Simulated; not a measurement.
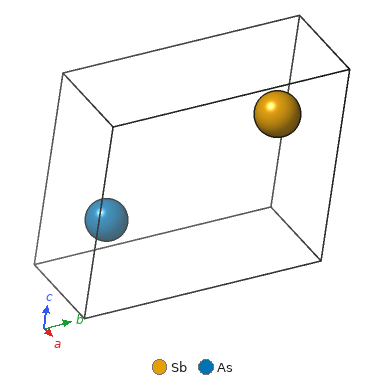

System: SbAs, space group R3m (No. 160). The picture shows the cell.

Input file:
```
crystal:
  lattice:
    - [2.0327141219, 1.1735880455, 3.7165943]
    - [-2.0327141219, 1.1735880455, 3.7165943]
    - [0.0, -2.3471760909, 3.7165943]
  atoms:
    - { symbol: Sb, position: [0.77090159, 0.77090159, 0.77090159] }
    - { symbol: As, position: [0.22910041, 0.22910041, 0.22910041] }
hamiltonian:
  xc: r2scan
  pseudopotentials: { kind: paw }
kpoints:
  mp_grid: { grid: [7, 7, 7] }
scf:
  occupations: { method: fermi_dirac, width: 0.05 }
output:
  forces: true
  stress: true
elastic:
  mode: relaxed_ion
  stencil: two_point
```

Run as:
```bash
dft run input.yaml --threads 2 --pin off --max-ram 5120MiB --backend cpu --events-out ev --progress --plain --runs-dir out
```

How it was computed, with an electronic-structure code: plane-wave DFT, no spin polarisation; elastic constants in Voigt order on the axes of the given cell. Level: r2SCAN.

k mesh 7×7×7; occupations Fermi–Dirac; smearing width 0.05 eV; potentials built-in PAW; wave cutoff 500 eV; density cutoff 2000 eV; program settings xc grid level 4, xc grid task forces.

Predict the linear compressibility under hydrostatic pressure as a function of direction in the xy, xz and yz planes.

The linear compressibility is −0.521, −0.521 and 39.3 1/TPa along x, y and z. Over all directions E runs from 15.9 to 96.3 GPa, a ratio of 6.1, a strong anisotropy. E is 54.6 GPa along x, 54.6 GPa along y and 15.9 GPa along z, and 40.0 GPa along the body diagonal x + y + z. The Hill averages are K = 36.7 GPa and G = 20.2 GPa; K/G = 1.82.

Stiffness matrix C (GPa), Voigt order:
```
       xx    yy    zz     yz     xz     xy
xx   98.2  47.1  27.4  -12.8    0.0    0.0
yy   47.1  98.2  27.4   12.8    0.0    0.0
zz   27.4  27.4  26.2    0.0    0.0    0.0
yz  -12.8  12.8   0.0   28.4    0.0    0.0
xz    0.0   0.0   0.0    0.0   28.4  -12.8
xy    0.0   0.0   0.0    0.0  -12.8   25.6
```

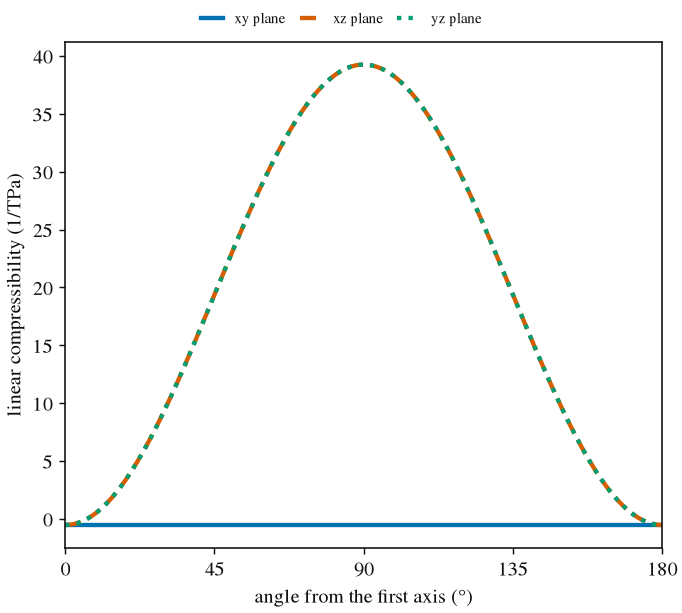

The r2SCAN elastic-constant run behind this (2 atoms in its input) took 3.6 min on 2 threads of Intel Xeon at 2.6 GHz (Ice Lake), with a peak memory of 0.76 GiB. The host was shared, so the time is rough. The program was a development build.
